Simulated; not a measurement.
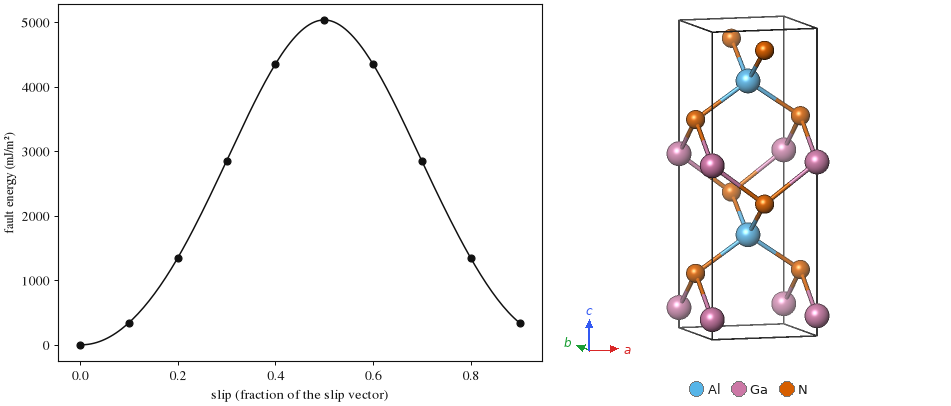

The figure shows the fault energy against slip for AlGaN₂, space group P-4m2 (No. 115). The cell is drawn beside the plot.

The given structure:
```yaml
crystal:
  lattice:
    - [-3.14088, 0.00000, 0.00000]
    - [0.00000, -3.14088, 0.00000]
    - [0.00000, 0.00000, 8.84768]
  atoms:
    - { symbol: Al, position: [0.50000, 0.50000, 0.81545] }
    - { symbol: Al, position: [0.50000, 0.50000, 0.31545] }
    - { symbol: Ga, position: [0.00000, 0.00000, 0.56545] }
    - { symbol: Ga, position: [0.00000, 0.00000, 0.06545] }
    - { symbol: N, position: [0.50000, 0.00000, 0.93458] }
    - { symbol: N, position: [0.50000, 0.00000, 0.43458] }
    - { symbol: N, position: [0.00000, 0.50000, 0.69632] }
    - { symbol: N, position: [0.00000, 0.50000, 0.19632] }
```

Calculation: rigid slide of a crystal across a plane by tilting cell vector c, one fault a cell, unrelaxed, by plane-wave density functional theory with PAW datasets, free energies less that of the undisturbed cell; scalar-relativistic. Level: LDA, no spin polarisation.

- wave cutoff: 420 eV
- k mesh: 7×7×3
- occupations: Gaussian
- smearing width: 0.05 eV
- k shift: (0, 0, 0) (mesh steps)
- start: as given
- height of the cut: 0 (fraction of cell vector c)
- slip vector: (0, 1) (multiples of cell vectors a and b)

The points at slip 0.6, 0.7, 0.8 and 0.9 follow from computed ones by symmetry.

Q: How high is the barrier to slip, and is there a metastable fault?

A: The highest fault energy among the points, a lower bound to the barrier to rigid slip along this vector, is 5030 mJ/m² at slip 0.5; no local minimum, hence no metastable fault, shows among the points.

Q: What does the calculation give for the spacing at cut?

A: 1.16 Å.

Caveats: odd k mesh can miss points on the zone edge; reference crystal is not relaxed.

Run times: 6 of the runs behind this (LDA single point; inputs of 8 atoms) needed 1.8 to 3.8 s of wall time each (median 3.2 s), on 2 threads of Intel Xeon 6975P-C (Granite Rapids). Launch command: `dft run input.yaml --threads 2 --pin off --max-ram 5120MiB --backend cpu --events-out ev --progress --plain --runs-dir out`. The hosts were shared, and the program was a development build.
